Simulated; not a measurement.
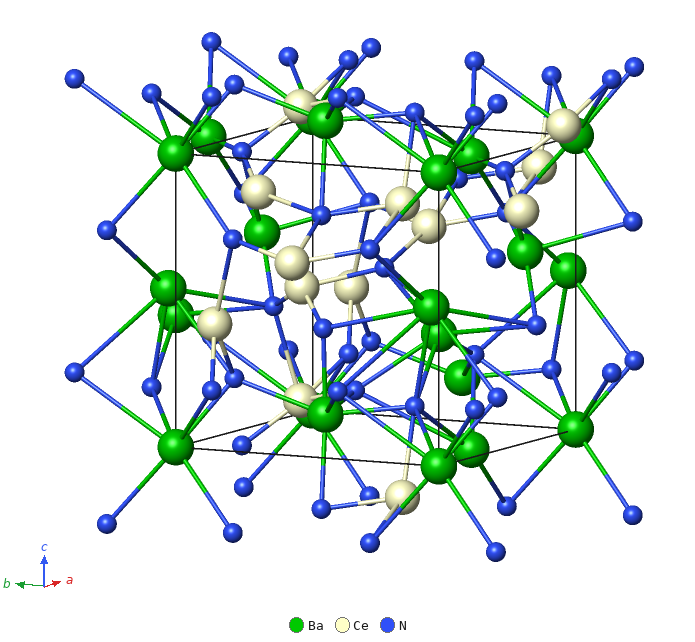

The crystal in a ball-and-stick representation, seen from a general direction. The edges of the simulation cell are marked. Every bond is drawn to its end, so some atoms lie outside the box.

- The stoichiometry is BaCeN₂.
- No symmetry beyond translations is left (P1).
- The atoms show no order inside the cell.
- Content of the cell: 6 Ba, 6 Ce, 12 N (Z = 6).

The structure comes from a structure based on an entry of the Materials Project. Earlier steps of the study may have refined or changed the cell and positions. It was set up as input for a calculation with the program.

The PBE relaxation behind this (24 atoms in its input) lasted 41 s of wall time on 8 threads of Arm Neoverse N1, with a peak memory of 0.72 GiB. The host was shared, so the time is rough. The program was a development build.
